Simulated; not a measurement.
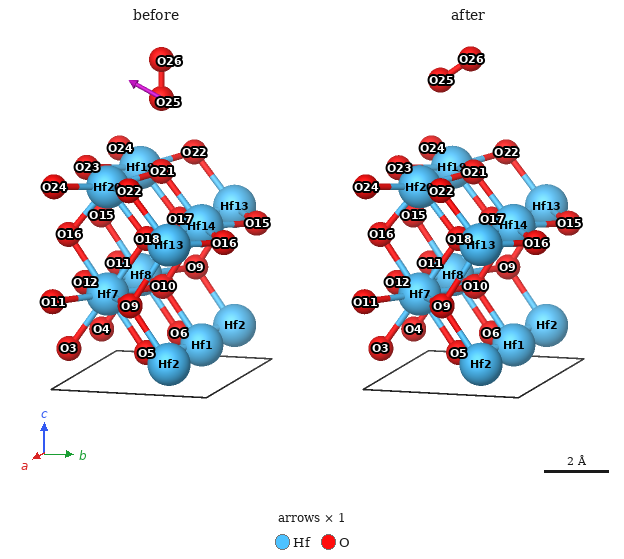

The structure of a slab of composition Hf4O9 (cut from the Fm-3m phase) before (left) and after (right) a constrained relaxation, at one scale. The purple arrows give the displacements, at their true length.

The picture is a ball-and-stick view of the cell of the calculation, outlined in the plane, without the vacuum (origin shifted), seen slightly off an axis.

Case: 1 O2 a cell, upright, over a top O site. The slab is the (1 1 0) face of HfO2 with O2 on it. 12 atoms are held fixed.

Level of theory: DFT PBE+D3(BJ), scalar-relativistic, plane waves, PAW.

The input:
```yaml
crystal:
  lattice:
    - [7.1741418864, 0.0, 0.0]
    - [0.0, 5.0728843771, 0.0]
    - [0.0, 0.0, 24.6155064148]
  atoms:
    - { symbol: Hf, position: [0.25, 0.5, 0.3249983919] }
    - { symbol: Hf, position: [0.75, 0.5, 0.3249983919] }
    - { symbol: O, position: [0.5, 0.75, 0.3249983919] }
    - { symbol: O, position: [0.0, 0.75, 0.3249983919] }
    - { symbol: O, position: [0.5, 0.25, 0.3249983919] }
    - { symbol: O, position: [0.0, 0.25, 0.3249983919] }
    - { symbol: Hf, position: [0.5, 0.0, 0.3978604099] }
    - { symbol: Hf, position: [0.0, 0.0, 0.3978604099] }
    - { symbol: O, position: [0.75, 0.25, 0.3978604099] }
    - { symbol: O, position: [0.25, 0.25, 0.3978604099] }
    - { symbol: O, position: [0.75, 0.75, 0.3978604099] }
    - { symbol: O, position: [0.25, 0.75, 0.3978604099] }
    - { symbol: Hf, position: [0.75, 0.5, 0.4789071245] }
    - { symbol: Hf, position: [0.25, 0.5, 0.4789071245] }
    - { symbol: O, position: [0.0, 0.7477188765, 0.4722325923] }
    - { symbol: O, position: [0.5, 0.7477188765, 0.4722325923] }
    - { symbol: O, position: [0.0, 0.2522811235, 0.4722325923] }
    - { symbol: O, position: [0.5, 0.2522811235, 0.4722325923] }
    - { symbol: Hf, position: [0.0, 0.0, 0.5362583439] }
    - { symbol: Hf, position: [0.5, 0.0, 0.5362583439] }
    - { symbol: O, position: [0.25, 0.2406992881, 0.5463950089] }
    - { symbol: O, position: [0.75, 0.2406992881, 0.5463950089] }
    - { symbol: O, position: [0.25, 0.7593007119, 0.5463950089] }
    - { symbol: O, position: [0.75, 0.7593007119, 0.5463950089] }
    - { symbol: O, position: [0.25, 0.2406992881, 0.6406445425], spin: 2.0 }
    - { symbol: O, position: [0.25, 0.2406992881, 0.6908121068] }
basis:
  ecutwfc: 420
kpoints:
  mp_grid: { grid: [2, 3, 1] }
hamiltonian:
  xc: pbe
  dispersion: d3bj
scf:
  occupations: { method: gaussian, width: 0.05 }
output:
  forces: true
  eigenvalues: true
  populations: true
magnetization:
  spin_polarized: true
relax:
  adjacent_minimum: "off"
  f_tol: 0.04
  max_steps: 100
  constraints: [{ sites: [0, 1, 2, 3, 4, 5, 6, 7, 8, 9, 10, 11] }]
efield:
  axis: 3
  dipole_correction: true
  ramp_width: 0.04
```

Run as
```bash
dft run input.yaml --threads 8 --pin off --max-ram 20480MiB --backend cpu --events-out ev --progress --plain --runs-dir out
```

### What changed between the two?

Over 13 accepted moves (17 points after the start) the energy falls by 0.267 eV per cell of the calculation. The largest force component left free by the constraints goes from 1.2 to 0.026 eV/Å. The line search rejected the trial steps at points 6, 11, 13, 16 of the run, counted from 0. The forces were under the threshold at step 12 (counted from 0), but the run went on from there. The largest move is that of O25, 1.20 Å at 64° to the normal (+c side). Largest moves by element: O 1.20 Å, Hf 0.02 Å. The cell stays as it was. Among the contacts that change: Hf14–O21 2.119 → 2.100 Å, O11–Hf13 2.364 → 2.379 Å, Hf13–O22 2.119 → 2.107 Å, O25–O26 1.235 → 1.227 Å. The run may lie on a higher electronic state than the lowest, so the end point isn't shown to be the ground-state structure. The run took 7.8 min on 8 threads of Intel(R) Xeon(R) 6975P-C (Granite Rapids), with other jobs on the host, peak memory 5 GiB.

Limits of the set-up: the periodic images lie only 5.1 Å apart, so the values are limited by the cell's size.
